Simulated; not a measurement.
## Single-point calculation of Co3Sn2 (part 2 of 2)

Co3Sn2 (P-6m2, 5 atoms in the cell); DFT PBEsol, scalar-relativistic, plane waves, PAW, spin-polarised; cutoff 420 eV, 12×12×8 k-mesh, Gaussian smearing of 0.1 eV, collinear spins. The structure derives from a Materials Project entry. It belongs to a series of runs on one base structure; here: volume fm: 1.04 V/V0.

Geometry of the input (Å; fractional positions):
```
4.2786  0.0000  0.0000
-2.1393  3.7053  0.0000
0.0000  0.0000  5.1335
Co 0.0000  0.0000  0.7464
Co 0.0000  0.0000  0.2536
Co 0.6667  0.3333  0.0000
Sn 0.6667  0.3333  0.5000
Sn 0.3333  0.6667  0.0000
```

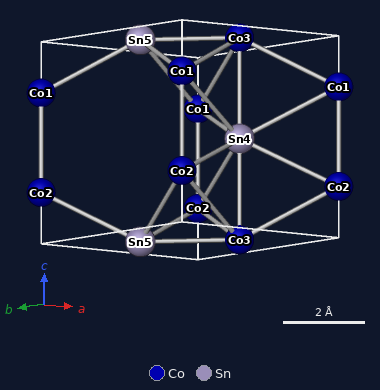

**Figure 1.** The structure (ball-and-stick view of the cell of the calculation, seen at an oblique angle; atoms are numbered from 1 in the order of the input).

Log, continued:
```
SCF iter   1: F=—  HF=-27178.682432 eV  |F-HF|=—  |Δ(HF+E_count)|=         —  Δρ=1.72e-1 (↑7.68e-2 ↓1.72e-1)  dr2=1.25e1  dr2_m=1.10e1  M=4.052 μB ∫|m|=4.742 μB  β_m=0.30  ethr=3.10e-3  ⟨swp⟩=7.9  Hψ=39849  notcnv=0  defer=56
preconditioner: auto → Kerker (q_TF=auto, 2.715 Å⁻¹)  [metal: Δε(μ)=0.002 eV  Ē_g=14.801 eV  σ=0.100 eV  W_gap=0.01  n_scr=22 (ndim 8)  ℏωp=30.5 eV  f_vac=0.000  D(μ)=10.32/eV (n_scr^D=156)]
spin=Collinear: Kerker preconditioning applied to the charge; magnetization (m = ρ↑ − ρ↓) channel mixes plain (no charge-response kernel on spin).
SCF iter   2: F=—  HF=-27177.828975 eV  |F-HF|=—  |Δ(HF+E_count)|=   8.53e-1  Δρ=1.20e-1 (↑1.20e-1 ↓1.17e-1)  dr2=8.14e0  dr2_m=8.28e0  M=4.515 μB ∫|m|=5.366 μB  β_m=0.30  ethr=3.10e-3  ⟨swp⟩=2.7  Hψ=20596  notcnv=0  defer=1062
Mixer restart at iter 2: flushing history
spin-set hold released at iteration 2 (the charge has settled, or the pull on large starting moments outlasts its swing): the magnetisation degrees of freedom join the quasi-Newton model from the next iteration; the mixer history was flushed
SCF iter   3: F=—  HF=-27178.928261 eV  |F-HF|=—  |Δ(HF+E_count)|=    1.10e0  Δρ=1.64e-1 (↑8.31e-2 ↓1.64e-1)  dr2=2.25e1  dr2_m=7.02e0  M=4.439 μB ∫|m|=5.273 μB  β_m=0.31  ethr=3.10e-3  ⟨swp⟩=2.1  Hψ=20593  notcnv=0  defer=1065
SCF iter   4: F=—  HF=-27178.966043 eV  |F-HF|=—  |Δ(HF+E_count)|=   3.78e-2  Δρ=1.75e-1 (↑9.09e-2 ↓1.75e-1)  dr2=3.02e1  dr2_m=6.41e0  M=3.969 μB ∫|m|=4.686 μB  β_m=0.06  ethr=3.10e-3  ⟨swp⟩=3.0  Hψ=19873  notcnv=0  defer=1072
SCF iter   5: F=—  HF=-27178.143044 eV  |F-HF|=—  |Δ(HF+E_count)|=   8.23e-1  Δρ=6.78e-2 (↑5.38e-2 ↓6.78e-2)  dr2=2.27e0  dr2_m=2.43e0  M=4.018 μB ∫|m|=4.802 μB  β_m=0.14  ethr=3.10e-3  ⟨swp⟩=2.0  Hψ=15226  notcnv=0  defer=1076
SCF iter   6: F=—  HF=-27178.256091 eV  |F-HF|=—  |Δ(HF+E_count)|=   1.13e-1  Δρ=3.84e-2 (↑3.27e-2 ↓3.84e-2)  dr2=1.70e0  dr2_m=4.77e-1  M=3.374 μB ∫|m|=4.072 μB  β_m=0.22  ethr=2.87e-3  ⟨swp⟩=2.1  Hψ=11166  notcnv=0  defer=1076
SCF iter   7: F=—  HF=-27178.219755 eV  |F-HF|=—  |Δ(HF+E_count)|=   3.63e-2  Δρ=2.03e-2 (↑9.71e-3 ↓2.03e-2)  dr2=5.06e-1  dr2_m=6.84e-2  M=2.931 μB ∫|m|=3.580 μB  β_m=0.43  ethr=2.15e-3  ⟨swp⟩=2.0  Hψ=12231  notcnv=0  defer=1078
SCF iter   8: F=—  HF=-27178.199860 eV  |F-HF|=—  |Δ(HF+E_count)|=   1.99e-2  Δρ=5.86e-3 (↑4.50e-3 ↓5.86e-3)  dr2=4.39e-2  dr2_m=9.70e-3  M=2.800 μB ∫|m|=3.368 μB  β_m=0.53  ethr=6.40e-4  ⟨swp⟩=2.0  Hψ=11109  notcnv=0  defer=1074
SCF iter   9: F=—  HF=-27178.199486 eV  |F-HF|=—  |Δ(HF+E_count)|=   3.73e-4  Δρ=6.97e-3 (↑2.00e-3 ↓6.97e-3)  dr2=4.53e-2  dr2_m=1.10e-2  M=2.748 μB ∫|m|=3.252 μB  β_m=0.58  ethr=5.56e-5  ⟨swp⟩=1.5  Hψ=10899  notcnv=0  defer=1074
SCF iter  10: F=—  HF=-27178.198402 eV  |F-HF|=—  |Δ(HF+E_count)|=   1.08e-3  Δρ=4.98e-3 (↑2.58e-3 ↓4.98e-3)  dr2=2.11e-2  dr2_m=7.93e-3  M=2.749 μB ∫|m|=3.228 μB  β_m=0.66  ethr=5.56e-5  ⟨swp⟩=1.0  Hψ=9007  notcnv=0  defer=1074
SCF iter  11: F=—  HF=-27178.199044 eV  |F-HF|=—  |Δ(HF+E_count)|=   6.42e-4  Δρ=5.71e-3 (↑9.29e-4 ↓5.71e-3)  dr2=2.54e-2  dr2_m=6.79e-3  M=2.775 μB ∫|m|=3.259 μB  β_m=0.69  ethr=2.68e-5  ⟨swp⟩=1.0  Hψ=8995  notcnv=0  defer=1074
SCF iter  12: F=—  HF=-27178.198355 eV  |F-HF|=—  |Δ(HF+E_count)|=   6.89e-4  Δρ=2.39e-3 (↑1.70e-3 ↓2.39e-3)  dr2=3.71e-3  dr2_m=2.56e-3  M=2.784 μB ∫|m|=3.268 μB  β_m=0.62  ethr=2.68e-5  ⟨swp⟩=1.0  Hψ=9160  notcnv=0  defer=1074
SCF iter  13: F=—  HF=-27178.198669 eV  |F-HF|=—  |Δ(HF+E_count)|=   3.15e-4  Δρ=1.27e-3 (↑8.59e-4 ↓1.27e-3)  dr2=1.16e-3  dr2_m=4.97e-4  M=2.823 μB ∫|m|=3.321 μB  β_m=0.81  ethr=4.69e-6  ⟨swp⟩=1.9  Hψ=11455  notcnv=0  defer=1073
SCF iter  14: F=—  HF=-27178.198742 eV  |F-HF|=—  |Δ(HF+E_count)|=   7.23e-5  Δρ=5.14e-4 (↑4.08e-4 ↓5.14e-4)  dr2=1.56e-4  dr2_m=9.91e-5  M=2.829 μB ∫|m|=3.332 μB  β_m=0.91  ethr=1.47e-6  ⟨swp⟩=2.0  Hψ=11995  notcnv=0  defer=1063
SCF iter  15: F=—  HF=-27178.198950 eV  |F-HF|=—  |Δ(HF+E_count)|=   2.08e-4  Δρ=1.70e-3 (↑7.39e-4 ↓1.70e-3)  dr2=3.87e-3  dr2_m=1.95e-4  M=2.830 μB ∫|m|=3.333 μB  β_m=0.95  ethr=1.98e-7  ⟨swp⟩=2.0  Hψ=16615  notcnv=0  defer=1063  recentre
SCF iter  16: F=—  HF=-27178.198804 eV  |F-HF|=—  |Δ(HF+E_count)|=   1.45e-4  Δρ=6.45e-4 (↑4.84e-4 ↓6.45e-4)  dr2=7.77e-4  dr2_m=3.32e-5  M=2.830 μB ∫|m|=3.333 μB  β_m=0.85  ethr=1.98e-7  ⟨swp⟩=2.0  Hψ=16489  notcnv=0  defer=1057
SCF iter  17: F=—  HF=-27178.198787 eV  |F-HF|=—  |Δ(HF+E_count)|=   1.75e-5  Δρ=1.16e-4 (↑3.66e-5 ↓1.16e-4)  dr2=9.93e-6  dr2_m=1.77e-6  M=2.827 μB ∫|m|=3.328 μB  β_m=0.77  ethr=1.98e-7  ⟨swp⟩=1.5  Hψ=12071  notcnv=0  defer=1057
SCF iter  18: F=—  HF=-27178.198781 eV  |F-HF|=—  |Δ(HF+E_count)|=   5.46e-6  Δρ=8.83e-5 (↑7.81e-5 ↓8.83e-5)  dr2=1.52e-5  dr2_m=1.55e-7  M=2.827 μB ∫|m|=3.328 μB  β_m=0.77  ethr=1.26e-8  ⟨swp⟩=2.0  Hψ=15713  notcnv=0  defer=1057
SCF iter  19: F=—  HF=-27178.198781 eV  |F-HF|=—  |Δ(HF+E_count)|=   9.12e-7  Δρ=2.57e-5 (↑1.88e-5 ↓2.57e-5)  dr2=1.03e-6  dr2_m=1.13e-7  M=2.827 μB ∫|m|=3.327 μB  β_m=0.88  ethr=1.26e-8  ⟨swp⟩=1.8  Hψ=10480  notcnv=0  defer=1056
SCF iter  20: F=—  HF=-27178.198781 eV  |F-HF|=—  |Δ(HF+E_count)|=   2.38e-8  Δρ=1.42e-5 (↑7.69e-6 ↓1.42e-5)  dr2=3.28e-7  dr2_m=1.12e-8  M=2.826 μB ∫|m|=3.326 μB  β_m=0.94  ethr=1.31e-9  ⟨swp⟩=2.0  Hψ=10760  notcnv=0  defer=1056
SCF iter  21: F=—  HF=-27178.198781 eV  |F-HF|=—  |Δ(HF+E_count)|=   9.81e-9  Δρ=2.00e-5 (↑9.09e-6 ↓2.00e-5)  dr2=5.93e-7  dr2_m=2.28e-8  M=2.826 μB ∫|m|=3.327 μB  β_m=0.64  ethr=4.15e-10  ⟨swp⟩=1.4  Hψ=9321  notcnv=0  defer=1056
SCF iter  22: F=-27178.198781 eV  HF=-27178.198781 eV  |F-HF|=5.52e-9  |Δ(HF+E_count)|=   2.22e-8  Δρ=1.86e-6 (↑1.07e-6 ↓1.86e-6)  dr2=7.42e-9  dr2_m=2.42e-10  M=2.826 μB ∫|m|=3.326 μB  ethr=1.27e-10  ⟨swp⟩=13.2  Hψ=67137  notcnv=0
SCF 1 converged in 22 iterations: F = -27178.198781 eV  dr2 = 7.42e-9
  greatest PAW one-centre occupation: 1.002 electrons in one spin orbital (limit 2), on the Co atom at site 0 (counted from 0), in its partial waves of l = 1
SCF converged after 22 iterations
Magnetization: 2.8261 μB (40.9130 up, 38.0870 down)
Absolute magnetization: 3.3268 μB (∫|ρ↑−ρ↓|, with the PAW one-centre terms)
Spin contamination: 0.0922 ħ² per cell (⟨S²⟩ above its minimum at these occupations)
Per-site moments (μB) at R_I (Å): [(1.243263870726136, 1.0433620245271662), (1.2432638707261354, 1.0433620245271662), (0.5587419673325956, 1.0189699553825198), (-0.02917813684557785, 1.058790722941875), (-0.02426640286930615, 1.0189699553825198)]
Free energy (F): -27178.198781 eV
Harris-Foulkes:  -27178.198781 eV  (|F-HF|=5.52e-9)
Internal energy: -27178.161698 eV  (E = F + TS)
E sigma→0 (E₀):  -27178.180239 eV
Entropy (-TS):   -0.037082 eV (-7.416 meV/atom)
Fermi energy:    14.387077 eV
--- Per-component energies (eV) ---
  E_band       = -978.779173
  E_kinetic    = 1735.272560
  E_local      = -12021.062004  (includes V_loc(G=0)·N_el)
  E_nonlocal   = 1323.614446
  E_hartree    = 5491.497487
  E_xc         = -1227.595143
  E_vxc        = -802.554206  (∫ρ·V_xc dr)
  E_paw        = -12593.769719  (= ΣΔE_a)
  E_vpaw       = -2197.040033  (= ΣTr[D̂ρ^β])
  E_aug_tail   = 0.000151  (compensation charges beyond the density's cutoff)
  E_ewald      = -9887.254412
  E_core_change = 1.134937  (= ΣΔE_core)
  E_smearing   = -0.037082  (= −TS)
  E_closure    = 0.000000  (closes the sum)
  Σ components = -27178.198781   (vs F -27178.198781, Δ=0.00e0)
--- Forces (eV/Å), atoms counted from 1 ---
  atom   1  Co    -0.00000000    -0.00000000     0.01796700
  atom   2  Co    -0.00000000    -0.00000000    -0.01796700
  atom   3  Co    -0.00000000     0.00000000     0.00000000
  atom   4  Sn     0.00000000    -0.00000000     0.00000000
  atom   5  Sn    -0.00000000     0.00000000     0.00000000
  max |Σ_I F_I| component: 1.17e-16 eV/Å
--- Stress (GPa, compression-positive) ---
       -9.993122      -0.000000       0.000000
       -0.000000      -9.993122       0.000000
        0.000000       0.000000     -10.410673
  P = ⅓ Tr σ = -10.1323 GPa (-101.323 kbar)
--- Band table (eV; the first three rows and the last of 190) ---
  k-point 0 ↑: bands = ["-80.6193", "-80.6067", "-80.0949", "-44.3353", "-44.2120", "-43.9276", "-43.9276", "-43.9145", "-43.9145", "-43.5659", "-43.5659", "-43.5218", "-6.7258", "-6.6796", "-6.6796", "-6.6204", "-6.6204", "-6.5436", "-6.5075", "-6.5075", "-6.4864", "-6.4864", "3.5871", "8.1992", "9.7395", "10.7226", "10.7226", "11.4375", "11.8045", "11.8045", "12.1205", "12.1205", "12.6458", "12.6458", "13.1937", "13.1937", "13.6564", "13.6564", "13.9078", "14.6860", "16.3668", "16.3668", "17.3948", "17.6758", "17.6758", "18.9208", "19.2377", "20.5934", "20.5934", "22.3614", "22.3614", "22.8742", "24.8503"]
  k-point 1 ↑: bands = ["-80.6188", "-80.6072", "-80.0949", "-44.3307", "-44.2166", "-43.9271", "-43.9271", "-43.9150", "-43.9150", "-43.5658", "-43.5658", "-43.5219", "-6.7252", "-6.6791", "-6.6791", "-6.6217", "-6.6217", "-6.5414", "-6.5071", "-6.5071", "-6.4859", "-6.4859", "3.6755", "7.6723", "10.1876", "10.7497", "10.7497", "11.5129", "11.7900", "11.7900", "12.1127", "12.1127", "12.5910", "12.5910", "13.2305", "13.2305", "13.6377", "13.6377", "13.7616", "14.8997", "16.4904", "16.4904", "17.4997", "17.7107", "17.7107", "18.5514", "19.4037", "20.3616", "20.3616", "21.8806", "21.8806", "22.4251", "25.2499"]
  k-point 2 ↑: bands = ["-80.6176", "-80.6085", "-80.0949", "-44.3178", "-44.2297", "-43.9257", "-43.9257", "-43.9164", "-43.9164", "-43.5658", "-43.5658", "-43.5220", "-6.7238", "-6.6777", "-6.6777", "-6.6253", "-6.6253", "-6.5359", "-6.5051", "-6.5051", "-6.4853", "-6.4853", "3.9359", "6.7835", "10.8129", "10.8252", "10.8252", "11.7190", "11.7190", "11.7330", "12.1237", "12.1237", "12.4825", "12.4825", "13.2949", "13.2949", "13.4668", "13.5921", "13.5921", "15.3624", "16.8292", "16.8292", "17.8021", "17.8021", "17.8620", "17.9461", "19.5732", "19.8506", "19.8506", "21.0592", "21.0592", "21.6792", "24.1738"]
  k-point 94 ↓: bands = ["-79.4407", "-79.1766", "-79.1742", "-42.9170", "-42.9163", "-42.9112", "-42.7249", "-42.7039", "-42.5933", "-42.5923", "-42.5913", "-42.5896", "-6.7203", "-6.6888", "-6.6867", "-6.6353", "-6.6293", "-6.5236", "-6.5154", "-6.5147", "-6.5123", "-6.5099", "6.7480", "7.2281", "9.1176", "10.0180", "10.2683", "10.5590", "12.0721", "12.9036", "13.0767", "13.1349", "13.2272", "13.3981", "13.6627", "13.8281", "13.8990", "14.3066", "14.3390", "14.4772", "14.7454", "14.7802", "15.4429", "20.2687", "21.1523", "22.0761", "22.3124", "22.4183", "22.4701", "23.6354", "23.7431", "23.9765", "24.0186"]
--- Löwdin populations: 5 sites ---
  site symbol       q [e]    m [muB]
     0     Co     16.5617     1.2455
     1     Co     16.5617     1.2455
     2     Co     16.6750     0.5577
     3     Sn     14.3300    -0.0777
     4     Sn     14.2882    -0.0794
  spilling = 0.007385 (of n_electrons = 79.000000)
```

File populations.tsv:
```
# site	symbol	l	j	q_up	q_dn
# orbitals = lowdin
# n_electrons = 79.000000
# spilling = 0.007385
0	Co	0_3S	-	0.992027	0.992386
0	Co	0_4S	-	0.320752	0.317470
0	Co	1_3P	-	2.998090	2.998021
0	Co	2_3D	-	4.592758	3.350224
1	Co	0_3S	-	0.992027	0.992386
1	Co	0_4S	-	0.320752	0.317470
1	Co	1_3P	-	2.998090	2.998021
1	Co	2_3D	-	4.592758	3.350224
2	Co	0_3S	-	0.987116	0.987214
2	Co	0_4S	-	0.289590	0.293654
2	Co	1_3P	-	2.996588	2.996683
2	Co	2_3D	-	4.343059	3.781113
3	Sn	0_5S	-	0.754272	0.757896
3	Sn	1_5P	-	1.375190	1.449277
3	Sn	2_4D	-	4.996699	4.996666
4	Sn	0_5S	-	0.739730	0.738061
4	Sn	1_5P	-	1.368700	1.450419
4	Sn	2_4D	-	4.995937	4.995303
```

Summary:

| quantity | value |
| --- | --- |
| outcome | converged |
| space group (tolerance 0.01 Å) | P-6m2 (187) |
| electrons treated | 79 |
| free energy | −27178.1988 eV |
| Fermi energy | 14.387 eV |
| gap on the k-point mesh | none (metallic) |
| net moment of the cell | 2.83 μB |
| integrated absolute moment | 3.33 μB |
| pressure | −10.13 GPa |
| largest force (length of the vector) | 0.018 eV/Å |
| hardware | 1 thread of Intel Xeon (Sapphire Rapids), 64 GiB of memory available, shared host |
| wall time | 2 min |
| peak memory | 0.79 GiB |

The cell is under a tension of 10.1 GPa at this level, so it is not at its volume of zero pressure.
